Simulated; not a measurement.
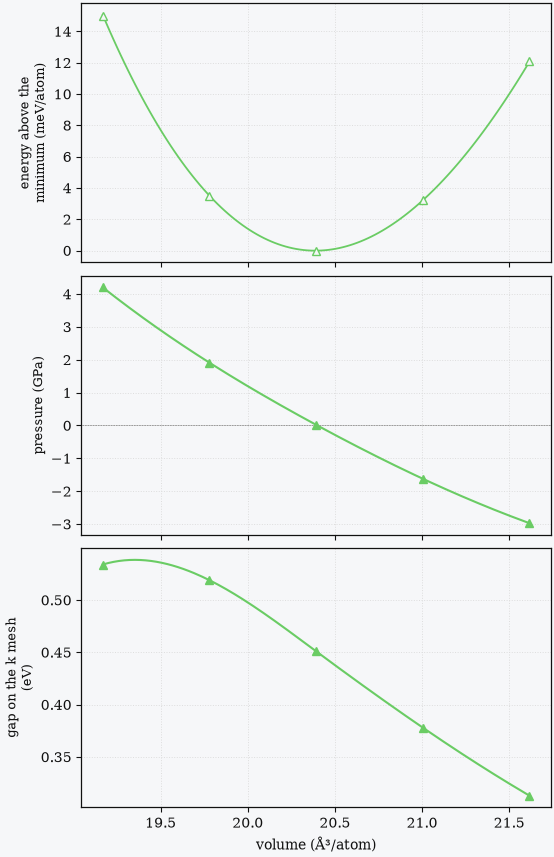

How it was computed, with an electronic-structure code: third-order Birch-Murnaghan fit to density functional energies at scaled volumes of the given relaxed cell, shape and atoms relaxed at each volume (as far as symmetry leaves them free); energies count from the fitted minimum; plane waves with PAW datasets, Γ-centred k mesh. Level: PBEsol, no spin polarisation.

wave cutoff 420 eV; k mesh 6×6×6; occupations Gaussian; smearing width 0.02 eV.

Cell as given: a = 5.925 Å, b = 5.925 Å, c = 6.971 Å, α = 90.00°, β = 90.00°, γ = 90.00°; 12 atoms.

Energy above the minimum, pressure and gap on the k mesh against volume for Ge, space group P4_32_12 (No. 96).

A third-order Birch–Murnaghan fit gives V0 = 20.39 Å³/atom, B0 = 58.6 GPa and B′ = 4.9. The energy above the minimum is 15.0 meV/atom at volume 19.168 Å³/atom and 12.1 meV/atom at 21.615 Å³/atom; the lowest computed point is at volume 20.392 Å³/atom (0.0 meV/atom). The pressure falls from 4.20 GPa at volume 19.168 Å³/atom to −2.97 GPa at 21.615 Å³/atom, and changes sign near 20.40 Å³/atom. The gap on the k mesh stays open and runs from 0.534 eV at volume 19.168 Å³/atom to 0.313 eV at 21.615 Å³/atom.

Caveats: a crossing between the sampled k points may be missed.

One of the inputs:
```
crystal:
  lattice:
    - [5.9247117709, 0.0, 0.0]
    - [0.0, 5.9247117709, 0.0]
    - [0.0, 0.0, 6.9711569987]
  atoms:
    - { symbol: Ge, position: [0.0886848373, 0.0886848373, 0.0] }
    - { symbol: Ge, position: [0.4113151627, 0.5886848373, 0.75] }
    - { symbol: Ge, position: [0.9113151627, 0.9113151627, 0.5] }
    - { symbol: Ge, position: [0.5886848373, 0.4113151627, 0.25] }
    - { symbol: Ge, position: [0.1716473509, 0.3694250639, 0.2567869259] }
    - { symbol: Ge, position: [0.1305749361, 0.6716473509, 0.0067869259] }
    - { symbol: Ge, position: [0.8283526491, 0.6305749361, 0.7567869259] }
    - { symbol: Ge, position: [0.8694250639, 0.3283526491, 0.5067869259] }
    - { symbol: Ge, position: [0.6716473509, 0.1305749361, -0.0067869259] }
    - { symbol: Ge, position: [0.6305749361, 0.8283526491, 0.2432130741] }
    - { symbol: Ge, position: [0.3283526491, 0.8694250639, 0.4932130741] }
    - { symbol: Ge, position: [0.3694250639, 0.1716473509, 0.7432130741] }
basis:
  ecutwfc: 420
kpoints:
  mp_grid: { grid: [6, 6, 6] }
hamiltonian:
  xc: pbesol
scf:
  occupations: { method: gaussian, width: 0.02 }
output:
  forces: true
  stress: true
  eigenvalues: true
relax:
  adjacent_minimum: "off"
  f_tol: 0.005
  max_steps: 80
  cell: { stress_tol: 0.05 }
```

Launched with:
```bash
dft run input.yaml --threads 4 --pin off --max-ram 10240MiB --backend cpu --events-out ev --progress --plain --runs-dir out
```

Wall-clock times with 12 atoms in the input, where recorded: PBEsol cell relaxation, 49 s on 4 threads of Arm Neoverse V2; PBEsol fixed-volume relaxation (3 runs), 56 to 59 s each on 4 threads of Intel Xeon 6975P-C (Granite Rapids). The times give a sense of scale, and aren't a controlled comparison. The hosts were shared, and the program was a development build.
